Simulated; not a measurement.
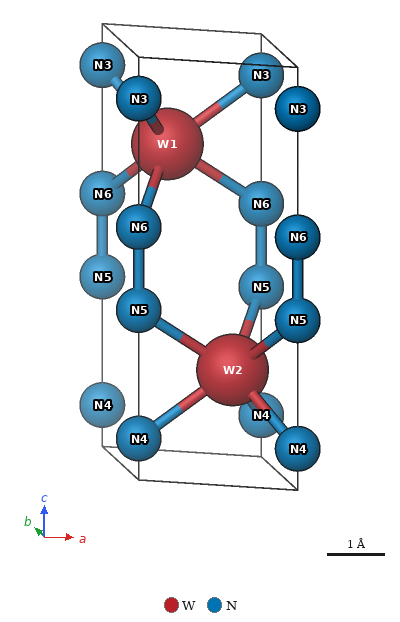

The structure as given in the input (ball-and-stick view of the cell of the calculation, seen slightly off an axis; atoms are numbered from 1 in the order of the input). An atom can appear more than once, as a periodic image.

## WN2: a changed input and its effect

System: WN2 (P6₃/mmc, 6 atoms in the cell).
Method of run 1: DFT PBE, scalar-relativistic, plane waves, PAW, PAW set soft_1, no spin polarisation.

The structure derives from a Materials Project entry. Text and figures count atoms from 1; the logs count them from 0 in places.

**The input, run 1**
```yaml
crystal:
  lattice:
    - [2.9311249841, 0.0, 0.0]
    - [-1.4655624921, 2.5384286979, 0.0]
    - [0.0, 0.0, 7.604383026]
  atoms:
    - { symbol: W, position: [0.3333333333, 0.6666666667, 0.75] }
    - { symbol: W, position: [0.6666666667, 0.3333333333, 0.25] }
    - { symbol: "N", position: [0.0, 0.0, 0.9019372779] }
    - { symbol: "N", position: [0.0, 0.0, 0.0980627221] }
    - { symbol: "N", position: [0.0, 0.0, 0.4019372779] }
    - { symbol: "N", position: [0.0, 0.0, 0.5980627221] }
basis:
  ecutwfc: 520.0
kpoints:
  mp_grid: { grid: [12, 12, 4] }
hamiltonian:
  xc: pbe
  pseudopotentials: { kind: paw, paw: { folder: soft_1 } }
scf:
  occupations: { method: gaussian, width: 0.05 }
output:
  forces: true
  stress: true
  eigenvalues: true
```

Launched with:
```bash
dft run input.yaml --threads 2 --pin off --max-ram 4096MiB --backend cpu --events-out ev --progress --plain --runs-dir out
```

Hardware: 2 threads of Arm Neoverse N1, 98 GiB of memory available, shared host.

**Output, shortened to warnings, some set-up lines, iterations and results (run 1)**
```
Basis set: ecut = 520 eV, 1553 PW (Γ), exchange–correlation on 48×48×120 points (8 copies of the dense FFT grid, shifted against one another)
Symmetry: 24 space group operations
k-points: 57 of 576
Initial density: superposition of atomic densities (chi_scale 0.1, normalization cell, long waves kept (reshape's long-wave potential 0.00 eV rms))
[...]
SCF iter   1: F=—  HF=-22310.600691 eV  |F-HF|=—  |Δ(HF+E_count)|=         —  Δρ=1.15e-1  dr2=5.49e0  ethr=3.10e-3  ⟨swp⟩=6.0  Hψ=7420  notcnv=0
SCF iter   2: F=—  HF=-22309.244473 eV  |F-HF|=—  |Δ(HF+E_count)|=    1.36e0  Δρ=4.74e-2  dr2=1.02e0  ethr=3.10e-3  ⟨swp⟩=2.0  Hψ=3282  notcnv=0  defer=91
SCF iter   3: F=—  HF=-22309.012409 eV  |F-HF|=—  |Δ(HF+E_count)|=   2.32e-1  Δρ=2.03e-2  dr2=1.91e-1  ethr=2.12e-3  ⟨swp⟩=2.1  Hψ=2587  notcnv=0  defer=91
SCF iter   4: F=—  HF=-22308.982478 eV  |F-HF|=—  |Δ(HF+E_count)|=   2.99e-2  Δρ=4.52e-3  dr2=9.52e-3  ethr=3.98e-4  ⟨swp⟩=2.0  Hψ=2679  notcnv=0  defer=91
SCF iter   5: F=—  HF=-22308.985934 eV  |F-HF|=—  |Δ(HF+E_count)|=   3.46e-3  Δρ=7.54e-4  dr2=2.63e-4  ethr=1.98e-5  ⟨swp⟩=2.3  Hψ=2584  notcnv=0  defer=35
SCF iter   6: F=—  HF=-22308.986237 eV  |F-HF|=—  |Δ(HF+E_count)|=   3.03e-4  Δρ=1.13e-4  dr2=3.41e-6  ethr=5.48e-7  ⟨swp⟩=2.0  Hψ=2528  notcnv=0  defer=35
SCF iter   7: F=—  HF=-22308.986270 eV  |F-HF|=—  |Δ(HF+E_count)|=   3.32e-5  Δρ=1.49e-5  dr2=5.46e-8  ethr=2.08e-10  ⟨swp⟩=7.2  Hψ=8945  notcnv=0
SCF iter   8: F=-22308.986271 eV  HF=-22308.986271 eV  |F-HF|=1.24e-9  |Δ(HF+E_count)|=   1.45e-7  Δρ=1.86e-6  dr2=1.01e-9  ethr=1.14e-10  ⟨swp⟩=2.2  Hψ=5842  notcnv=0
SCF 1 converged in 8 iterations: F = -22308.986271 eV  dr2 = 1.01e-9
SCF converged after 8 iterations
Free energy (F): -22308.986271 eV
Harris-Foulkes:  -22308.986271 eV  (|F-HF|=1.24e-9)
Internal energy: -22308.986271 eV  (E = F + TS)
E sigma→0 (E₀):  -22308.986271 eV
Fermi energy:    18.158226 eV
--- Per-component energies (eV) ---
  E_band       = -163.872957
  E_kinetic    = 1366.810711
  E_local      = -1964.838922  (includes V_loc(G=0)·N_el)
  E_nonlocal   = 88.871235
  E_hartree    = 757.991133
  E_xc         = -774.171078
  E_vxc        = -765.530659  (∫ρ·V_xc dr)
  E_paw        = -17667.557950  (= ΣΔE_a)
  E_vpaw       = -405.167692  (= ΣTr[D̂ρ^β])
  E_aug_tail   = -0.000004  (compensation charges beyond the density's cutoff)
  E_ewald      = -4116.091395
  E_smearing   = -0.000000  (= −TS)
  E_closure    = 0.000000  (closes the sum)
  Σ components = -22308.986271   (vs F -22308.986271, Δ=0.00e0)
--- Forces (eV/Å), atoms counted from 1 ---
  atom   1  W      0.00000000     0.00000000     0.00000000
  atom   2  W      0.00000000    -0.00000000     0.00000000
  atom   3  N      0.00000000     0.00000000     3.14892987
  atom   4  N     -0.00000000    -0.00000000    -3.14892987
  atom   5  N     -0.00000000    -0.00000000     3.14892987
  atom   6  N      0.00000000     0.00000000    -3.14892987
  max |Σ_I F_I| component: 1.30e-16 eV/Å
--- Stress (GPa, compression-positive) ---
       13.431218      -0.000000       0.000000
       -0.000000      13.431218       0.000000
        0.000000       0.000000      20.944357
  P = ⅓ Tr σ = 15.9356 GPa (159.356 kbar)
```

The input of run 2 differs as follows (lines with − go, lines with + come):
```diff
-    - [0.0, 0.0, 7.604383026]
+    - [0.0, 0.0, 7.4221954937]
+  write_density: true
+  write_potential: true
+  elf: true
+  volumetric_format: npy
```

How does run 2 compare with run 1?

With the same functional and potentials, run 2 lies 45.9 meV per atom higher. The gap on the mesh goes from 1.14 to 1.44 eV. The pressure goes from 15.94 to 28.00 GPa. The largest force goes from 3.149 to 3.321 eV/Å. The volume per atom goes from 9.43 to 9.20 Å³. The number of SCF iterations is the same. The plane waves at Γ go from 1553 to 1515. On the same kind of shared host run 2 took about 1.4 times as long.

**Output, shortened to warnings, some set-up lines, iterations and results (run 2)**
```
Basis set: ecut = 520 eV, 1515 PW (Γ), exchange–correlation on 48×48×120 points (8 copies of the dense FFT grid, shifted against one another)
Symmetry: 24 space group operations
k-points: 57 of 576
Initial density: superposition of atomic densities (chi_scale 0.1, normalization cell, long waves kept (reshape's long-wave potential 0.00 eV rms))
[...]
SCF iter   1: F=—  HF=-22310.442715 eV  |F-HF|=—  |Δ(HF+E_count)|=         —  Δρ=1.19e-1  dr2=5.87e0  ethr=3.10e-3  ⟨swp⟩=6.0  Hψ=7436  notcnv=0
SCF iter   2: F=—  HF=-22308.972053 eV  |F-HF|=—  |Δ(HF+E_count)|=    1.47e0  Δρ=4.82e-2  dr2=1.02e0  ethr=3.10e-3  ⟨swp⟩=2.1  Hψ=3329  notcnv=0  defer=96
SCF iter   3: F=—  HF=-22308.737028 eV  |F-HF|=—  |Δ(HF+E_count)|=   2.35e-1  Δρ=2.06e-2  dr2=1.92e-1  ethr=2.12e-3  ⟨swp⟩=2.2  Hψ=2595  notcnv=0  defer=96
SCF iter   4: F=—  HF=-22308.707394 eV  |F-HF|=—  |Δ(HF+E_count)|=   2.96e-2  Δρ=4.47e-3  dr2=8.67e-3  ethr=4.01e-4  ⟨swp⟩=2.0  Hψ=2658  notcnv=0  defer=96
SCF iter   5: F=—  HF=-22308.710599 eV  |F-HF|=—  |Δ(HF+E_count)|=   3.20e-3  Δρ=7.38e-4  dr2=2.35e-4  ethr=1.81e-5  ⟨swp⟩=2.2  Hψ=2513  notcnv=0  defer=96
SCF iter   6: F=—  HF=-22308.710840 eV  |F-HF|=—  |Δ(HF+E_count)|=   2.40e-4  Δρ=1.31e-4  dr2=5.03e-6  ethr=4.89e-7  ⟨swp⟩=2.0  Hψ=2542  notcnv=0  defer=96
SCF iter   7: F=—  HF=-22308.710862 eV  |F-HF|=—  |Δ(HF+E_count)|=   2.26e-5  Δρ=1.67e-5  dr2=7.06e-8  ethr=2.08e-10  ⟨swp⟩=13.0  Hψ=13909  notcnv=0
SCF iter   8: F=-22308.710863 eV  HF=-22308.710863 eV  |F-HF|=1.15e-9  |Δ(HF+E_count)|=   1.54e-7  Δρ=2.22e-6  dr2=1.32e-9  ethr=1.47e-10  ⟨swp⟩=6.1  Hψ=10509  notcnv=0
SCF 1 converged in 8 iterations: F = -22308.710863 eV  dr2 = 1.32e-9
SCF converged after 8 iterations
Free energy (F): -22308.710863 eV
Harris-Foulkes:  -22308.710863 eV  (|F-HF|=1.15e-9)
Internal energy: -22308.710863 eV  (E = F + TS)
E sigma→0 (E₀):  -22308.710863 eV
Fermi energy:    18.838051 eV
--- Per-component energies (eV) ---
  E_band       = -140.670395
  E_kinetic    = 1374.231665
  E_local      = -1917.772576  (includes V_loc(G=0)·N_el)
  E_nonlocal   = 89.324326
  E_hartree    = 743.911130
  E_xc         = -775.950051
  E_vxc        = -767.883185  (∫ρ·V_xc dr)
  E_paw        = -17668.539736  (= ΣΔE_a)
  E_vpaw       = -406.392898  (= ΣTr[D̂ρ^β])
  E_aug_tail   = -0.000018  (compensation charges beyond the density's cutoff)
  E_ewald      = -4153.915602
  E_smearing   = -0.000000  (= −TS)
  E_closure    = 0.000000  (closes the sum)
  Σ components = -22308.710863   (vs F -22308.710863, Δ=0.00e0)
--- Forces (eV/Å), atoms counted from 1 ---
  atom   1  W      0.00000000     0.00000000     0.00000000
  atom   2  W     -0.00000000    -0.00000000     0.00000000
  atom   3  N      0.00000000    -0.00000000     3.32059677
  atom   4  N     -0.00000000    -0.00000000    -3.32059677
  atom   5  N     -0.00000000     0.00000000     3.32059677
  atom   6  N      0.00000000    -0.00000000    -3.32059677
  max |Σ_I F_I| component: 1.85e-17 eV/Å
--- Stress (GPa, compression-positive) ---
       19.650560      -0.000000       0.000000
       -0.000000      19.650560       0.000000
        0.000000       0.000000      44.709934
  P = ⅓ Tr σ = 28.0037 GPa (280.037 kbar)
```

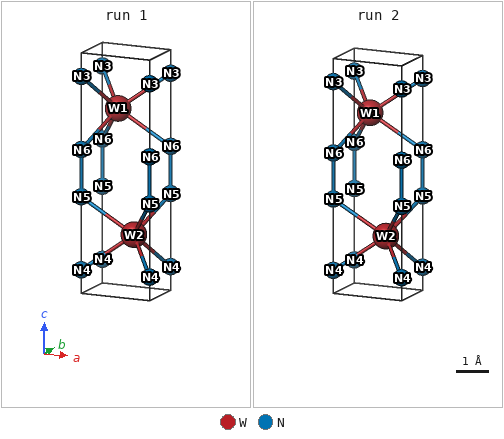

The two input geometries at one scale (ball-and-stick view of the cell of the calculation, seen slightly off an axis). The atoms keep their places relative to the cell (all moves are under 0.005 Å). The drawn cell changes as follows: a = b stay at 2.931 Å, c 7.604 → 7.422 Å (−2.4 %); the volume changes by −2.4 %. Among the contacts that change: N3–N4 1.491 → 1.456 Å, W1–N3 2.049 → 2.034 Å.

**The two runs side by side**

```tsv
quantity	run 1	run 2
outcome	converged	converged
free energy per atom (eV)	−3718.1644	−3718.1185
gap on the mesh (eV)	1.14	1.44
pressure (GPa)	15.94	28.00
volume per atom (Å³)	9.43	9.20
largest force (eV/Å)	3.149	3.321
SCF iterations	8	8
irreducible k-points	57	57
plane waves at Γ	1553	1515
wall time (shared host)	7.3 s	10 s
```

For both runs: Spin–orbit coupling is left out, which matters for W. For run 1: The cell is under a pressure of 15.9 GPa at this level, so it is not at its volume of zero pressure.
